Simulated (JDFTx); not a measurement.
## BaS: geometry relaxation (part 2 of 2)

Continued. System: BaS (Fm-3m, 2 atoms in the cell). Method: Kohn-Sham DFT of a periodic cell, PBE, PseudoDojo-SR-PBE-0.5-standard, no spin polarisation (JDFTx 1.7.0 (patched build)); cutoff 707.5 eV, 7×7×7 k-mesh, fermi-dirac of 0.05 eV. The structure derives from an entry of the Crystallography Open Database.

Geometry of the input (Å; fractional positions):
```
0.0000  3.1938  3.1938
3.1938  0.0000  3.1938
3.1938  3.1938  0.0000
Ba 0.0000  0.0000  0.0000
S  0.5000  0.5000  0.5000
```

## Output, continued
```
-------- Electronic minimization -----------
Will mix electronic density at each iteration.
	FillingsUpdate:  mu: +0.256279266  nElectrons: 16.000000
	FillingsUpdate:  mu: +0.255944982  nElectrons: 16.000000
SCF: Cycle:  0   F: -36.104656225716305   dF: -3.566e-07   |Residual|: 3.771e-04   |deigs|: 6.269e-06
	FillingsUpdate:  mu: +0.255903170  nElectrons: 16.000000
SCF: Cycle:  1   F: -36.104656563459145   dF: -3.377e-07   |Residual|: 9.382e-05   |deigs|: 4.939e-05
	FillingsUpdate:  mu: +0.255890292  nElectrons: 16.000000
SCF: Cycle:  2   F: -36.104656592979524   dF: -2.952e-08   |Residual|: 2.783e-05   |deigs|: 1.834e-05
	FillingsUpdate:  mu: +0.255893366  nElectrons: 16.000000
SCF: Cycle:  3   F: -36.104656594142646   dF: -1.163e-09   |Residual|: 1.016e-05   |deigs|: 6.326e-06
	FillingsUpdate:  mu: +0.255892483  nElectrons: 16.000000
SCF: Cycle:  4   F: -36.104656594951649   dF: -8.090e-10   |Residual|: 4.047e-06   |deigs|: 5.384e-06
	FillingsUpdate:  mu: +0.255893385  nElectrons: 16.000000
SCF: Cycle:  5   F: -36.104656595157365   dF: -2.057e-10   |Residual|: 2.911e-06   |deigs|: 4.880e-06
SCF: Converged (|Delta E|<1.000000e-09 for 2 iters).

Setting wave functions to eigenvectors of Hamiltonian
# Lattice vectors:
R =
[            0      6.03893      6.03893  ]
[      6.03893            0      6.03893  ]
[      6.03893      6.03893            0  ]
unit cell volume = 440.464

# Strain tensor in Cartesian coordinates:
[  0.000599389            0            0  ]
[            0  0.000599389            0  ]
[            0            0  0.000599389  ]

# Stress tensor in Cartesian coordinates [Eh/a0^3]:
[ -2.35263e-05            0            0  ]
[            0 -2.35263e-05            0  ]
[            0            0 -2.35263e-05  ]

# Ionic positions in lattice coordinates:
ion Ba  -0.000000000000000  -0.000000000000000   0.000000000000000 1
ion S   0.500000000000000   0.500000000000000   0.500000000000000 1

# Forces in Cartesian coordinates:
force Ba   0.000000000000000   0.000000000000000   0.000000000000000 1
force S  -0.000000000000000  -0.000000000000000   0.000000000000000 1

# Energy components:
   Eewald =      -31.2269371296074389
       EH =        4.6107517060283465
     Eloc =      -18.5763691690790935
      Enl =        5.3629189325009197
      Exc =       -9.7763295587281025
 Exc_core =        3.0539001033458693
       KE =       10.4474085203826359
-------------------------------------
     Etot =      -36.1046565951568610
       TS =        0.0000000000005020
-------------------------------------
        F =      -36.1046565951573655

LatticeMinimize: Iter:   1  F: -36.104656595157365  |grad|_K:  2.360e-03  alpha:  3.000e+00  linmin: -1.000e+00

#--- Lowdin population analysis ---
# oxidation-state Ba +1.601
# oxidation-state S -1.316

-------- Electronic minimization -----------
Will mix electronic density at each iteration.
	FillingsUpdate:  mu: +0.255893385  nElectrons: 16.000000
	FillingsUpdate:  mu: +0.251643039  nElectrons: 16.000000
SCF: Cycle:  0   F: -36.104679425146998   dF: -5.755e-05   |Residual|: 4.884e-03   |deigs|: 2.178e-04
	FillingsUpdate:  mu: +0.251098684  nElectrons: 16.000000
SCF: Cycle:  1   F: -36.104734499317004   dF: -5.507e-05   |Residual|: 1.095e-03   |deigs|: 6.435e-04
	FillingsUpdate:  mu: +0.250950394  nElectrons: 16.000000
[... 10 further cycles ...]
SCF: Cycle: 12   F: -36.104738667803524   dF: -5.200e-10   |Residual|: 4.608e-06   |deigs|: 2.711e-06
	FillingsUpdate:  mu: +0.250979504  nElectrons: 16.000000
SCF: Cycle: 13   F: -36.104738668467789   dF: -6.643e-10   |Residual|: 5.953e-06   |deigs|: 5.350e-06
SCF: Converged (|Delta E|<1.000000e-09 for 2 iters).

Setting wave functions to eigenvectors of Hamiltonian
# Lattice vectors:
R =
[            0      6.06995      6.06995  ]
[      6.06995            0      6.06995  ]
[      6.06995      6.06995            0  ]
unit cell volume = 447.286

# Strain tensor in Cartesian coordinates:
[    0.0057394            0            0  ]
[            0    0.0057394            0  ]
[            0            0    0.0057394  ]

# Stress tensor in Cartesian coordinates [Eh/a0^3]:
[ -8.39155e-07            0            0  ]
[            0 -8.39155e-07            0  ]
[            0            0 -8.39155e-07  ]

# Ionic positions in lattice coordinates:
ion Ba  -0.000000000000000  -0.000000000000000   0.000000000000000 1
ion S   0.500000000000000   0.500000000000000   0.500000000000000 1

# Forces in Cartesian coordinates:
force Ba  -0.000000000000000   0.000000000000000  -0.000000000000000 1
force S  -0.000000000000000   0.000000000000000   0.000000000000000 1

# Energy components:
   Eewald =      -31.0673462929342925
       EH =        4.6726541878859775
     Eloc =      -18.7852461907007893
      Enl =        5.3606961513670948
      Exc =       -9.7695511224787719
 Exc_core =        3.0539000915954255
       KE =       10.4301545067979777
-------------------------------------
     Etot =      -36.1047386684673839
       TS =        0.0000000000004054
-------------------------------------
        F =      -36.1047386684677889

LatticeMinimize: Iter:   2  F: -36.104738668467789  |grad|_K:  8.550e-05  alpha:  1.000e+00  linmin: -1.000e+00

#--- Lowdin population analysis ---
# oxidation-state Ba +1.600
# oxidation-state S -1.316

-------- Electronic minimization -----------
Will mix electronic density at each iteration.
	FillingsUpdate:  mu: +0.250979504  nElectrons: 16.000000
	FillingsUpdate:  mu: +0.250826352  nElectrons: 16.000000
SCF: Cycle:  0   F: -36.104738701446550   dF: -7.800e-08   |Residual|: 1.728e-04   |deigs|: 2.865e-06
	FillingsUpdate:  mu: +0.250807183  nElectrons: 16.000000
SCF: Cycle:  1   F: -36.104738772815772   dF: -7.137e-08   |Residual|: 4.442e-05   |deigs|: 2.280e-05
	FillingsUpdate:  mu: +0.250800425  nElectrons: 16.000000
SCF: Cycle:  2   F: -36.104738779617634   dF: -6.802e-09   |Residual|: 1.292e-05   |deigs|: 8.930e-06
	FillingsUpdate:  mu: +0.250801847  nElectrons: 16.000000
SCF: Cycle:  3   F: -36.104738780054781   dF: -4.371e-10   |Residual|: 4.970e-06   |deigs|: 3.310e-06
	FillingsUpdate:  mu: +0.250801242  nElectrons: 16.000000
SCF: Cycle:  4   F: -36.104738780459009   dF: -4.042e-10   |Residual|: 1.868e-06   |deigs|: 6.099e-06
SCF: Converged (|Delta E|<1.000000e-09 for 2 iters).

Setting wave functions to eigenvectors of Hamiltonian
# Lattice vectors:
R =
[            0      6.07108      6.07108  ]
[      6.07108            0      6.07108  ]
[      6.07108      6.07108            0  ]
unit cell volume = 447.537

# Strain tensor in Cartesian coordinates:
[   0.00592702            0            0  ]
[            0   0.00592702            0  ]
[            0            0   0.00592702  ]

# Stress tensor in Cartesian coordinates [Eh/a0^3]:
[ -4.20762e-08            0            0  ]
[            0 -4.20762e-08            0  ]
[            0            0 -4.20762e-08  ]

# Ionic positions in lattice coordinates:
ion Ba   0.000000000000000  -0.000000000000000   0.000000000000000 1
ion S   0.500000000000000   0.500000000000000   0.500000000000000 1

# Forces in Cartesian coordinates:
force Ba   0.000000000000000   0.000000000000000   0.000000000000000 1
force S   0.000000000000000   0.000000000000000  -0.000000000000000 1

# Energy components:
   Eewald =      -31.0615518780122422
       EH =        4.6749154101646635
     Eloc =      -18.7928498118202576
      Enl =        5.3606178082215186
      Exc =       -9.7693078297900193
 Exc_core =        3.0539000932620262
       KE =       10.4295374275157080
-------------------------------------
     Etot =      -36.1047387804586037
       TS =        0.0000000000004023
-------------------------------------
        F =      -36.1047387804590088

LatticeMinimize: Iter:   3  F: -36.104738780459009  |grad|_K:  4.289e-06  alpha:  1.000e+00  linmin: -1.000e+00

#--- Lowdin population analysis ---
# oxidation-state Ba +1.600
# oxidation-state S -1.316

-------- Electronic minimization -----------
Will mix electronic density at each iteration.
	FillingsUpdate:  mu: +0.250801242  nElectrons: 16.000000
	FillingsUpdate:  mu: +0.250794319  nElectrons: 16.000000
SCF: Cycle:  0   F: -36.104738780570706   dF: -2.441e-10   |Residual|: 4.233e-06   |deigs|: 2.973e-06
	FillingsUpdate:  mu: +0.250793644  nElectrons: 16.000000
SCF: Cycle:  1   F: -36.104738780910623   dF: -3.399e-10   |Residual|: 7.267e-06   |deigs|: 5.269e-06
SCF: Converged (|Delta E|<1.000000e-09 for 2 iters).

Setting wave functions to eigenvectors of Hamiltonian
# Lattice vectors:
R =
[            0      6.07114      6.07114  ]
[      6.07114            0      6.07114  ]
[      6.07114      6.07114            0  ]
unit cell volume = 447.549

# Strain tensor in Cartesian coordinates:
[   0.00593643            0            0  ]
[            0   0.00593643            0  ]
[            0            0   0.00593643  ]

# Stress tensor in Cartesian coordinates [Eh/a0^3]:
[  -2.2355e-08            0            0  ]
[            0  -2.2355e-08            0  ]
[            0            0  -2.2355e-08  ]

# Ionic positions in lattice coordinates:
ion Ba   0.000000000000000  -0.000000000000000   0.000000000000000 1
ion S   0.500000000000000   0.500000000000000   0.500000000000000 1

# Forces in Cartesian coordinates:
force Ba  -0.000000000000000   0.000000000000000  -0.000000000000000 1
force S   0.000000000000000  -0.000000000000000  -0.000000000000000 1

# Energy components:
   Eewald =      -31.0612611664941944
       EH =        4.6750148535532627
     Eloc =      -18.7932029792797195
      Enl =        5.3606088012121962
      Exc =       -9.7692898294700008
 Exc_core =        3.0539000933512597
       KE =       10.4294914462169785
-------------------------------------
     Etot =      -36.1047387809102176
       TS =        0.0000000000004024
-------------------------------------
        F =      -36.1047387809106226

LatticeMinimize: Iter:   4  F: -36.104738780910623  |grad|_K:  2.279e-06  alpha:  1.000e+00  linmin: -1.000e+00
LatticeMinimize: Converged (|Delta F|<1.000000e-06 for 2 iters).

#--- Lowdin population analysis ---
# oxidation-state Ba +1.600
# oxidation-state S -1.316

Dumping 'run.eigStats' ...
	eMin: -0.747945 at state 0 ( [ +0.000000 +0.000000 +0.000000 ] spin 0 )
	HOMO: +0.208474 at state 0 ( [ +0.000000 +0.000000 +0.000000 ] spin 0 )
	mu  : +0.250794
	LUMO: +0.292668 at state 14 ( [ +0.000000 +0.428571 +0.428571 ] spin 0 )
	eMax: +0.534648 at state 19 ( [ +0.142857 +0.428571 -0.285714 ] spin 0 )
	HOMO-LUMO gap: +0.084194
	Optical gap  : +0.088788 at state 14 ( [ +0.000000 +0.428571 +0.428571 ] spin 0 )
Done!
```

## Trajectory as extended XYZ (Å, eV, eV/Å), 5 frames, from step=0 to step=4
```
2
Lattice="0.0000 3.1937 3.1937 3.1937 0.0000 3.1937 3.1937 3.1937 0.0000" Properties=species:S:1:pos:R:3:forces:R:3 step=0 energy=-982.45722
Ba    0.0000    0.0000    0.0000    0.0000   0.0000   0.0000
S     3.1937    3.1937    3.1937    0.0000   0.0000   0.0000
2
Lattice="0.0000 3.1957 3.1957 3.1957 0.0000 3.1957 3.1957 3.1957 0.0000" Properties=species:S:1:pos:R:3:forces:R:3 step=1 energy=-982.45776
Ba    0.0000    0.0000    0.0000    0.0000   0.0000   0.0000
S     3.1957    3.1957    3.1957    0.0000   0.0000   0.0000
2
Lattice="0.0000 3.2121 3.2121 3.2121 0.0000 3.2121 3.2121 3.2121 0.0000" Properties=species:S:1:pos:R:3:forces:R:3 step=2 energy=-982.45999
Ba    0.0000    0.0000    0.0000    0.0000   0.0000   0.0000
S     3.2121    3.2121    3.2121    0.0000   0.0000   0.0000
2
Lattice="0.0000 3.2127 3.2127 3.2127 0.0000 3.2127 3.2127 3.2127 0.0000" Properties=species:S:1:pos:R:3:forces:R:3 step=3 energy=-982.45999
Ba    0.0000    0.0000    0.0000    0.0000   0.0000   0.0000
S     3.2127    3.2127    3.2127    0.0000   0.0000   0.0000
2
Lattice="0.0000 3.2127 3.2127 3.2127 0.0000 3.2127 3.2127 3.2127 0.0000" Properties=species:S:1:pos:R:3:forces:R:3 step=4 energy=-982.45999
Ba    0.0000    0.0000    0.0000    0.0000   0.0000   0.0000
S     3.2127    3.2127    3.2127    0.0000   0.0000   0.0000
```

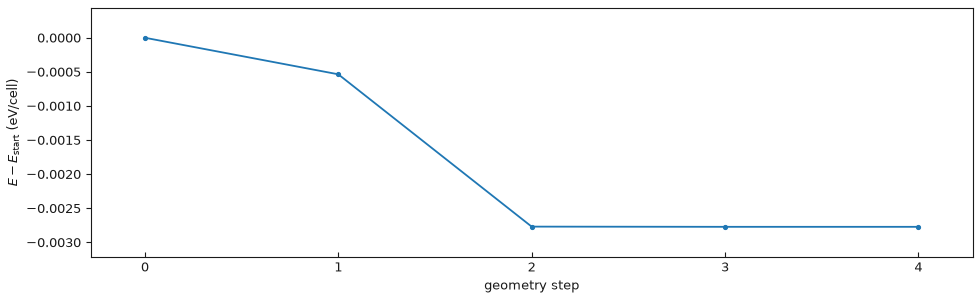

Figure 1. Progress of the relaxation, step by step (steps are counted from 0).

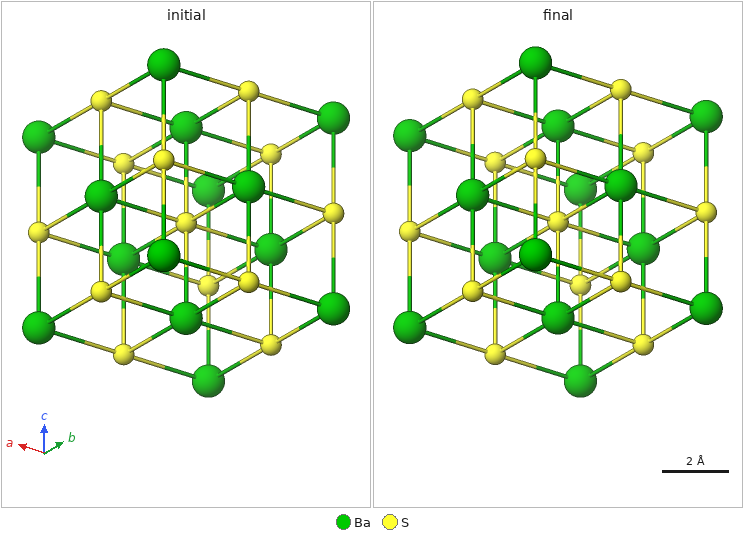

Figure 2. Before (left) and after (right) the relaxation, at one scale (ball-and-stick view of the cell 4 times as large as that of the calculation, set on its symmetry axes, seen at an oblique angle). Over 4 geometry steps the energy falls by 2.8 meV per cell of the calculation. All forces vanish by symmetry, so only the cell relaxes. The atoms keep their places relative to the cell (all moves are under 0.005 Å). The drawn cell changes as follows: a = b = c 6.387 → 6.425 Å (+0.6 %); the volume changes by +1.8 %. Among the contacts that change: Ba1–S2 3.194 → 3.213 Å. The space group stays Fm-3m (No. 225). (Atoms are counted from 1 in the order of the input.)

## Summary

| quantity | value |
| --- | --- |
| outcome | converged |
| space group (tolerance 0.01 Å) | Fm-3m (225) |
| electrons treated | 16 |
| free energy | −982.4600 eV |
| gap on the k-point mesh | 2.29 eV |
| pressure | 0.00 GPa |
| final volume | 66.32 Å³ |
| largest force (length of the vector) at the end | under 0.001 eV/Å |
| final cell | a = 4.543 Å, b = 4.543 Å, c = 4.543 Å, α = 60.00°, β = 60.00°, γ = 60.00° |

Hardware: one thread of Arm Neoverse V2. The host was shared with other jobs.
